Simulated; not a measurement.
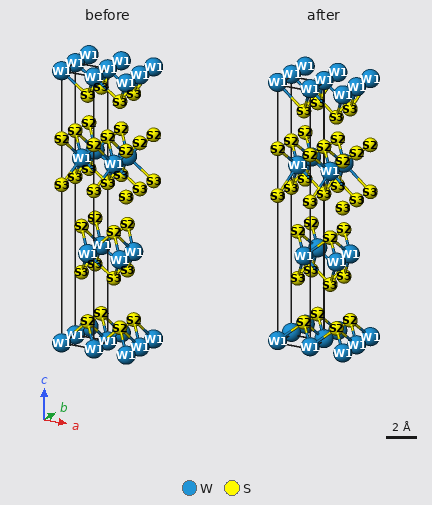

Left: a symmetric starting cell of WS$_{2}$. Right: the same structure after one change, at the same scale. The picture is a ball-and-stick view of the conventional cell (3 times the calculation's cell), repeated 2 × 2 × 1 with one cell outlined, seen slightly off an axis. Lengths and directions refer to the drawn axes.

The calculation used an electronic-structure code, DFT PBEsol, scalar-relativistic, plane waves, PAW. (plane-wave cutoff 420 eV; k-point mesh 12 × 12 × 12; occupations gaussian; smearing width 0.02 eV; no spin polarisation)

Q: What distinguishes the right structure from the left one?

A: The cell is strained by −5.2 % along c and +0.8 % across it (volume −3.5 %) and atoms are displaced by up to 0.19 Å (root mean square over those that move 0.14 Å) relative to the cell: S3 0.19 Å along −c, W1 0.16 Å along +c. No relaxation follows. The starting cell wasn't computed here and needn't be at equilibrium, so pressure and forces aren't due to the change alone.

Q: What does the change do?

A: The pressure is 0.4 GPa (not all of it need come from the change, since the unchanged cell can be under pressure at this level too). The principal stresses (compression positive) are −1.5 GPa along c and 1.3 GPa across it. The largest force is 6.9 eV/Å, on W1, along −c. The forces mostly point back along the displacements (cosine −0.77). Near-neighbour distances before and after: S–W 2.415 → 2.606 Å, S–W 2.391 → 2.275 Å. The space group stays R3m (No. 160).

The PBEsol single point behind this (3 atoms in its input) took 14 s of wall time on one thread (processor not recorded). Launch command: `dft run input.yaml --threads 1 --pin off --max-ram 1331MiB --backend cpu --events-out ev --progress --plain --runs-dir out`. The program was a development build.
